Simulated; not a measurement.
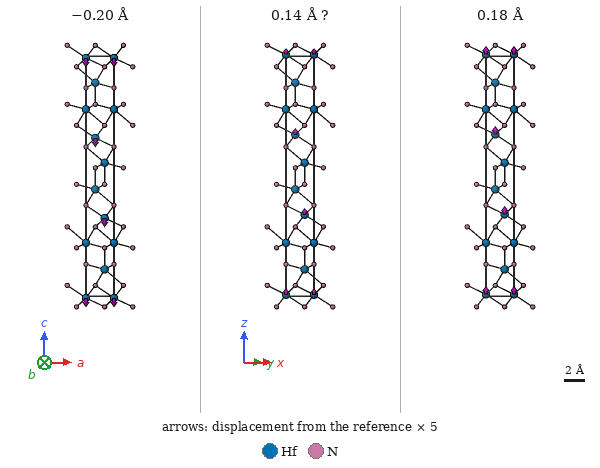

Energy scan for a crystal of Hf₃N₄ (R-3m), in which a Hf atom (one in each cell of 7 atoms) is moved along Cartesian [0 0 1], all else fixed. A ball-and-stick model of the conventional cell (3 times the calculation's cell), seen along the b axis. Purple arrows: displacements from the reference. Lengths and directions refer to the drawn axes.

The calculation used DFT PBEsol, scalar-relativistic, plane waves, PAW. (plane-wave cutoff 420 eV; k-point mesh 12 × 12 × 12; occupations gaussian; smearing width 0.05 eV; no spin polarisation). Energies (free energies at the smearing named) are counted from the cell as listed in its source, which wasn't relaxed.

```tsv
displacement (Å)	energy change (meV/cell)
−0.20	331
−0.12	119
−0.04	13
0.00	0
0.06	30
0.08	53
0.10	83
0.14	?
0.16	212
0.18	268
```

### One row is withheld. What is its energy?

A straight line between the two neighbours gives 169 meV/cell. A cubic through the four nearest rows (0.08, 0.10, 0.16, 0.18) gives, with Lagrange weights, (−0.2000)(53) + (0.5000)(83) + (1.0000)(212) + (−0.3000)(268) = 162 meV/cell. The calculation gives 162 meV/cell, so the cubic is right to the digits shown and the straight line 7 meV/cell too high, as the curve bends upwards here.

The whole profile:

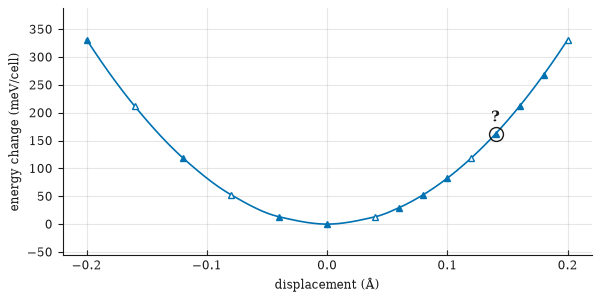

Cost: 10 of the runs behind this (PBEsol single point; inputs of 7 atoms) took 18 to 31 s of wall time each (median 21 s), on 2 threads of Intel Xeon 6975P-C (Granite Rapids). Launch command: `dft run input.yaml --threads 2 --pin off --max-ram 5120MiB --backend cpu --events-out ev --progress --plain --runs-dir out`. The hosts were shared, and the program was a development build.
